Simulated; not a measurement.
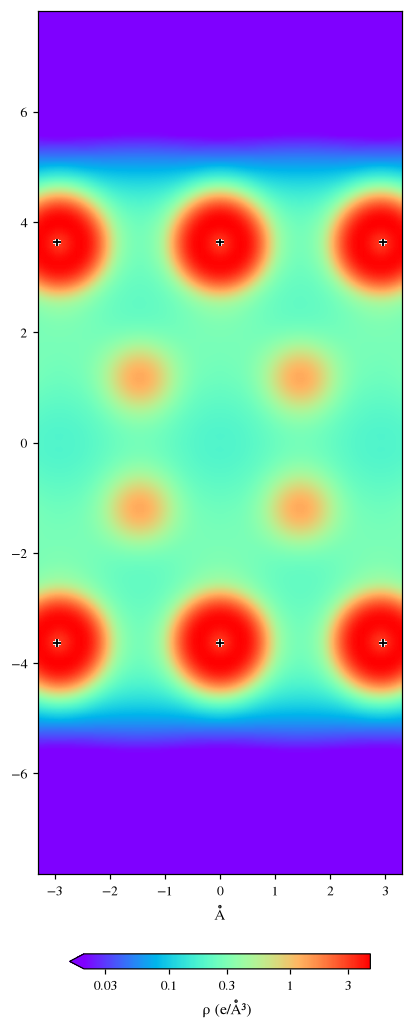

The valence pseudo-density on a plane through atoms (crosses mark nuclei in the plane).

Method: DFT PBE+D3(BJ), scalar-relativistic, plane waves, PAW.

Candidates:
A. Ta (slab), a = 5.91 Å, b = 5.91 Å, c = 24.24 Å, α = 90.00°, β = 90.00°, γ = 120.00°. 
B. HgTe (slab), a = 4.70 Å, b = 4.70 Å, c = 34.79 Å, α = 90.00°, β = 90.00°, γ = 120.00°. 

Q: Which candidate gave the map?

A: Candidate A: Ta on the (100) plane of the calculation cell, a cut from vacuum to vacuum, which holds Ta. Ta–Ta (2.96 Å): the density is about 0.28 e/Å³ at the midpoint.

Cost: of two timed runs behind this (PBE+D3(BJ) relaxation), the shorter needed 2.3 min of wall time and the longer 8.9 min, on 2 threads of Arm Neoverse V2. Shared hosts; development build.
